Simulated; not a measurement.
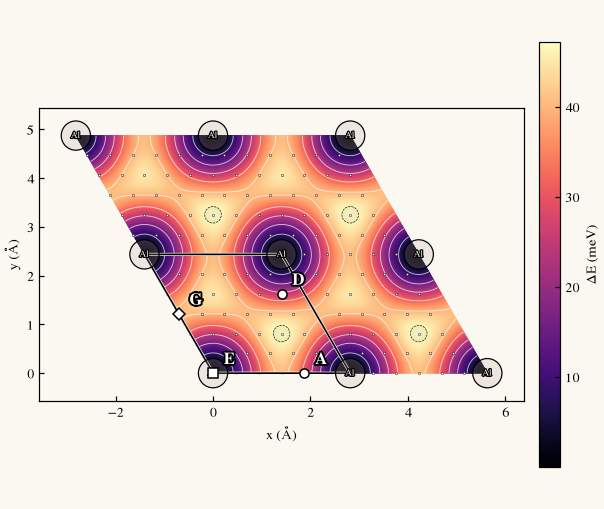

H on an Al(001) slab cut from the P6_3/mmc phase, its upper half relaxed before the scan (36 atoms of substrate and one adsorbate in a 2 × 2 cell). 
- H is moved over the surface cell at a fixed height above a rigid substrate; the origin of the map has the adsorbate above Al33; the height is held at 3.30 Å.
- Places are given modulo a cell vector. The map is drawn in real space over the plane of the surface.
- The scan uses a 6 × 6 grid; 10 points were computed and 26 follow by symmetry.
- Places are given in fractions of the 1 × 1 surface cell.
- Energies: meV, counted from the lowest grid point.
- The runs have no spin polarisation, so an open-shell adsorbate far from the surface lies too high. At a fixed height the lowest place need not be the adsorption site.
- Theory: DFT PBE+D3(BJ), scalar-relativistic, plane waves, PAW. Settings: cutoff 420 eV, k-mesh 6×6×1, gaussian smearing 0.1 eV, no spin polarisation.

The picture shows a smooth colour map with a few white contour lines, dots at the grid points, labelled circles for the atoms of the top layer and small ones for the second layer, the outline of one cell of the 2 × 2 shown, lettered points. Between grid points the surface is interpolated.

**What kind of point is each of A, D, E, G: minimum, saddle, maximum or slope?**

A: on a slope; D: on a slope; E: minimum; G: saddle point. (In these two coordinates alone; a stationary point may lie a little off the grid point.)

**Rank the lettered points by energy, lowest first.**

E (0.0 meV), D (25.7 meV), A (30.5 meV), G (40.8 meV).

PAW datasets: the set soft_1.

Timing: the run behind this (37 atoms in its input) took 11 min of wall time on 2 threads of Intel Xeon Platinum 8488C (Sapphire Rapids). The command was `dft run input.yaml --threads 2 --pin off --max-ram 6144MiB --backend cpu --events-out ev --progress --plain --runs-dir out`. The host was shared, and the program was a development build.
